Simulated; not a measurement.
**MnSi15C16 (cell with a defect): density, localisation and related maps**

```xyz
32
Lattice="6.1882 0.0000 0.0000 -3.0941 -5.3592 0.0000 0.0000 0.0000 -10.1293" Properties=species:S:1:pos:R:3 pbc="T T T"
Mn    0.0000   -1.7864   -0.6211
Si    3.0942   -1.7752   -0.6438
Si   -1.5374   -4.4715   -0.6438
Si    1.5374   -4.4715   -0.6438
Si    4.6405   -0.8928   -5.6918
Si    1.5478   -0.8928   -5.6918
Si    3.0941   -3.5728   -5.6836
Si    0.0000   -3.5736   -5.6918
Si    4.6365   -2.6823   -3.1593
Si    1.5517   -2.6823   -3.1593
Si    3.0941   -5.3538   -3.1593
Si    3.0941    0.0000   -3.1677
Si    4.6408   -2.6798   -8.2150
Si    1.5475   -2.6798   -8.2150
Si    3.0942   -5.3587   -8.2150
Si    3.0941    0.0000   -8.2282
C     0.0000   -1.7864   -2.5811
C     3.0941   -1.7854   -2.5419
C    -1.5462   -4.4665   -2.5419
C     1.5462   -4.4665   -2.5419
C     4.6393   -0.8921   -7.5987
C     1.5490   -0.8921   -7.5987
C     3.0941   -3.5728   -7.5787
C     0.0000   -3.5750   -7.5987
C     0.0000   -0.0001   -5.0609
C     3.0941    0.0000   -5.0623
C    -1.5471   -2.6796   -5.0609
C     1.5470   -2.6796   -5.0609
C     3.0942   -5.3076  -10.1110
C     3.0941    0.0000  -10.1280
C     4.5965   -2.7054  -10.1110
C     1.5918   -2.7054  -10.1110
```

Spin-polarised.

These are results of an electronic-structure code, DFT PBE, scalar-relativistic, plane waves, PAW, not measurements.

The density is the valence pseudo-density of a PAW calculation; it isn't the true density close to the nuclei.

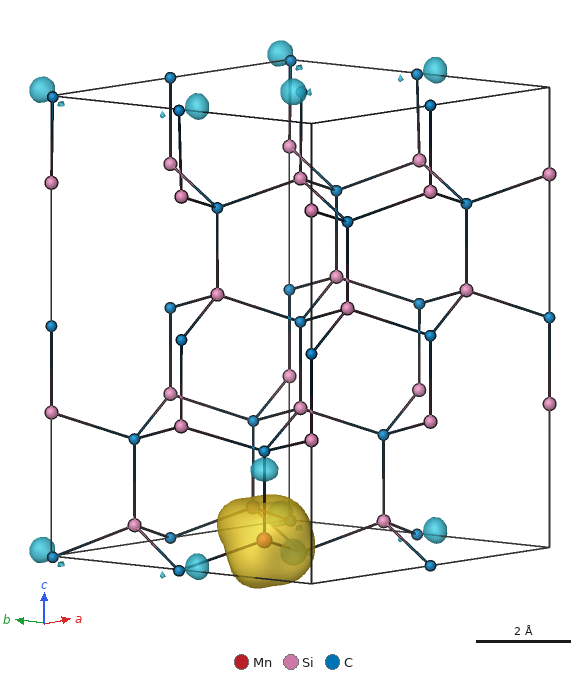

Figure 1. Isosurfaces of the magnetisation density (up minus down) at +0.08 (yellow) and −0.08 e/Å³ (cyan), seen at an oblique angle. Sticks mark near contacts.

Describe the spin distribution.

Answer. The largest spin moments sit on Mn: +2.4 μB in one cell of 32 atoms, with smaller moments on other sites: C (up to −0.05 μB): a single local moment. The cell of the calculation (32 atoms) carries 3.0 μB of net spin moment.

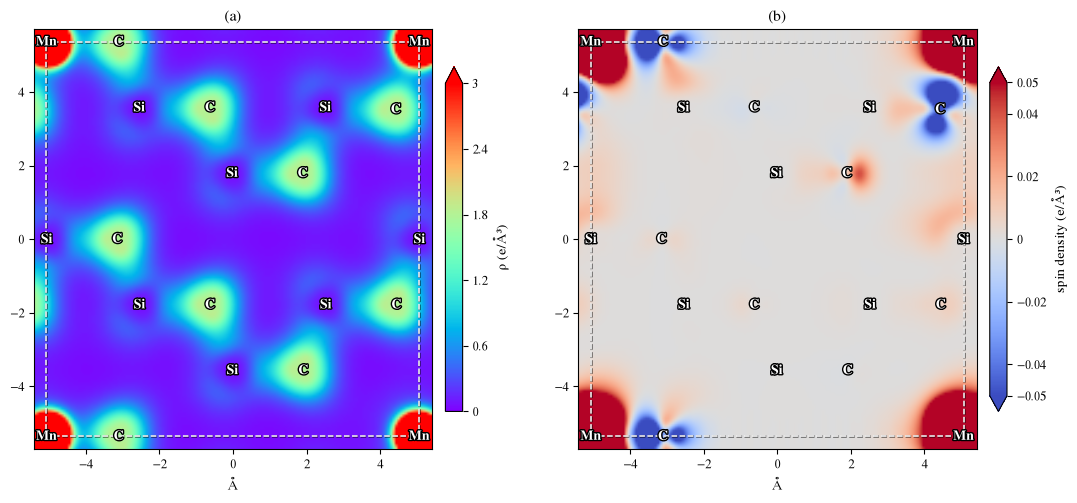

Figure 2. (a) valence charge density (pseudo); (b) spin density (up minus down) on the (110) plane of the calculation cell.

Read the bonding off the picture.

Answer. Atoms in the plane: Mn, Si and C. Si–C (1.90 Å): the density is about 0.87 e/Å³ at the midpoint. Mn–C (1.95 Å): the density is about 0.86 e/Å³ at the midpoint. Between the atoms the lowest density in this plane is 0.04 e/Å³.

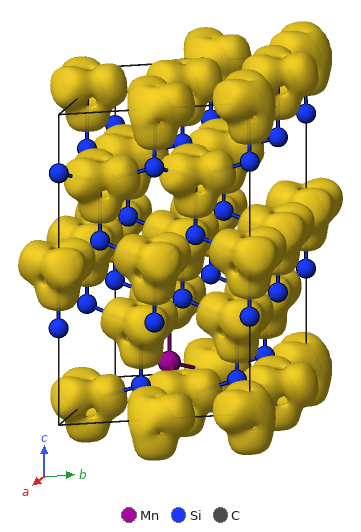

Figure 3. Isosurface of the ELF at 0.7 (yellow), seen slightly off an axis. Only the valence region is drawn (cores and ρ < 0.01 e/Å³ removed). Sticks mark near contacts.

Where are the electrons localised?

Answer. The surface consists of 16 regions on C in which the atom's valence shell and bonds are merged, counted in one cell of 32 atoms. Regions shared between cells count once. Profiles from the grid: Si–C (1.88 Å): the ELF peaks at about 0.95 between the atoms; a shared electron pair. Mn–C (1.95 Å): the ELF peaks at about 0.85 in the valence shell of C, 0.7 Å from its nucleus, and is about 0.45 at the midpoint.

Cost: the PBE relaxation behind this (32 atoms in its input) took 9.1 s (wall time) on 4 threads of Intel Xeon 6975P-C (Granite Rapids), with a peak memory of 1.2 GiB. Launch command: `dft run input.yaml --threads 4 --pin off --max-ram 10240MiB --backend cpu --events-out ev --progress --plain --runs-dir out`. The host was shared, and the program was a development build.
